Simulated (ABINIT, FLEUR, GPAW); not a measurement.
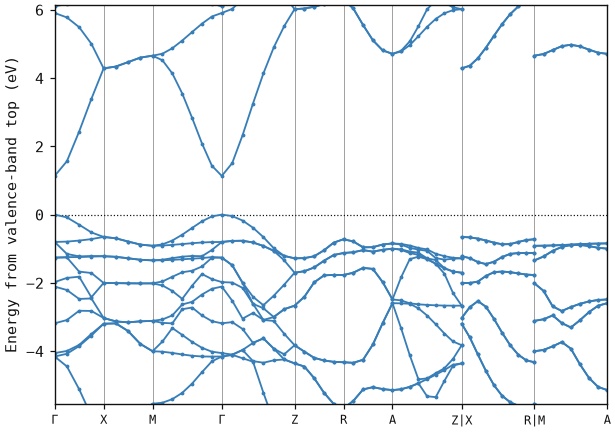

Band structure. Energies are counted from the top of the valence band.

**Which system does the plot belong to?**
A. CdCl₂, space group R-3m (No. 166), 3 atoms in the primitive cell (a = 3.850 Å, c = 17.460 Å (hexagonal axes)); PBEsol
B. rutile-type SnO₂, space group P4_2/mnm (No. 136), 6 atoms in the cell (a = 4.738 Å, c = 3.187 Å (tetragonal axes)); LDA
C. Se, space group P3_121, 3 atoms in the cell (a = 4.366 Å, c = 4.954 Å (hexagonal axes)); r2SCAN+SOC

B. The bands leave a gap. The gap along this path is 1.13 eV and direct: both edges lie at Γ. The top valence level at Γ is a single band, not degenerate (spin aside). The direct gaps are 4.94 eV at X, 5.55 eV at A and 5.57 eV at M. A primitive tetragonal lattice: the path Γ–X–M–Γ–Z–R–A–Z|X–R|M–A runs through the special points of its Brillouin zone.

Level of theory: LDA, all-electron, no spin polarisation, no spin-orbit coupling, 6×6×8 k mesh, Fermi-Dirac smearing of 0.05 eV; code FLEUR MaX-R8.1 (later development tree).

LDA, GGA and most meta-GGA functionals understate gaps.
